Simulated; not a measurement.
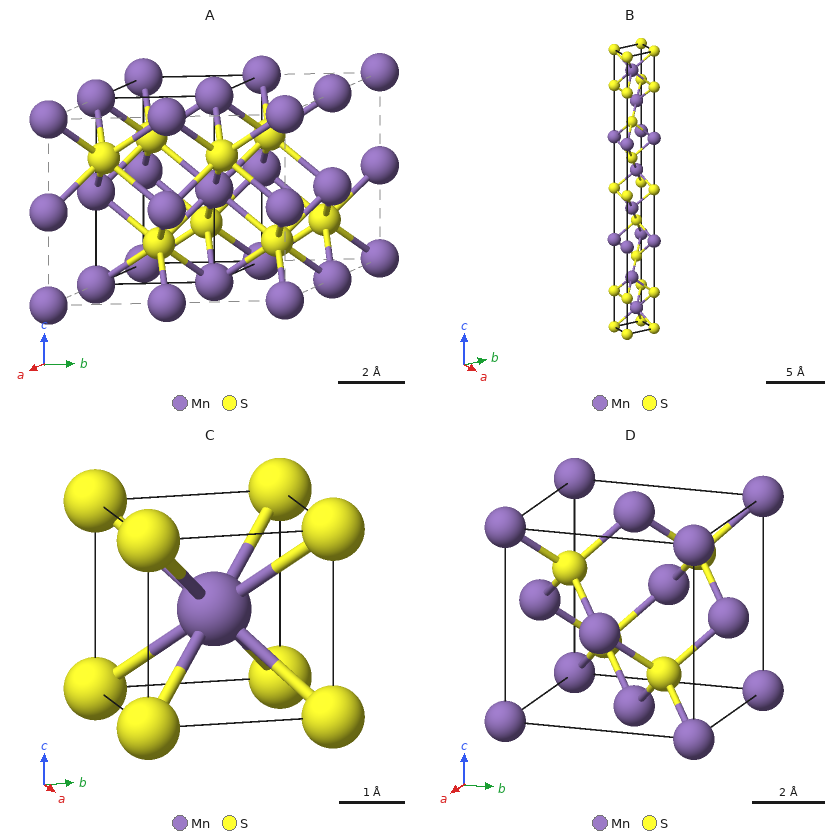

Four structures of MnS, each relaxed to rest (conventional cells in solid outline, small ones repeated, each panel with its own scale). Method: DFT PBE, scalar-relativistic, plane waves, PAW, with collinear spins.

Question: Name the structure in each panel.

Answer: A: nickel arsenide (NiAs) type, P6_3/mmc; B: 16 atoms a cell on a primitive hexagonal lattice, P-3m1; C: caesium chloride (CsCl, B2) type, Pm-3m; D: zinc blende (sphalerite type), F-43m.

Question: Rank them by energy, lowest first.

Answer: D, then A (+19 meV/atom), B (+83 meV/atom) and C (+395 meV/atom), energies at zero smearing.

Question: Collect the results in a table.

Answer:
| panel | structure | E − E(lowest) (meV/atom) | volume (Å³/atom) | gap (eV) |
| --- | --- | --- | --- | --- |
| D | F-43m | 0 | 22.5 | metal |
| A | P6_3/mmc | 19 | 16.2 | metal |
| B | P-3m1 | 83 | 16.7 | metal |
| C | Pm-3m | 395 | 13.4 | metal |

Some of these may be structure types tried for this composition rather than known phases, and the most stable form need not be among them. Gaps are taken on the k-mesh, the band path or extra points of each run.

Timing: 4 timed runs behind this (inputs of 2 to 16 atoms) took 23 s to 6.4 min of wall time each, on 1 to 2 threads of various Arm Neoverse and Intel Xeon processors. The hosts were shared, and the program was a development build.
